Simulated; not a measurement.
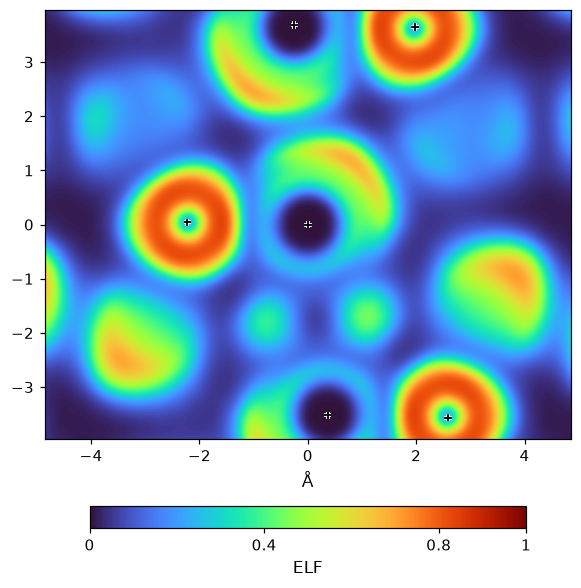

The electron localisation function on a plane through atoms (crosses mark nuclei in the plane).

Level of theory: DFT PBE, scalar-relativistic, plane waves, PAW.

Candidates:
A. Ti, a = 3.26 Å, b = 3.26 Å, c = 3.26 Å, α = 90.00°, β = 90.00°, γ = 90.00°. Space group Im-3m; computed without spin polarisation.
B. BaZn$_{17}$O$_{18}$ (cell with a defect), a = 7.76 Å, b = 7.76 Å, c = 7.76 Å, α = 78.63°, β = 78.63°, γ = 78.63°. 
C. SnO, a = 6.15 Å, b = 3.80 Å, c = 9.01 Å, α = 90.00°, β = 95.72°, γ = 90.00°. Space group P4/nmm; not relaxed (largest force 0.4 eV/Å); computed pressure about 4 GPa in this cell.

> Which system is this?

Candidate C: SnO on the (110) plane of the calculation cell, which holds Sn and O. Sn–O (2.22 Å): the ELF peaks at about 0.85 in the valence shell of O, 0.6 Å from its nucleus, and is about 0.20 at the midpoint; no shared electron pair shows on this line.

Cost: 3 timed runs behind this took 6.7 s to 2.4 min of wall time each, on 2 to 4 threads of various AMD EPYC and Arm Neoverse processors. The hosts were shared, so the times are rough. The program was a development build.
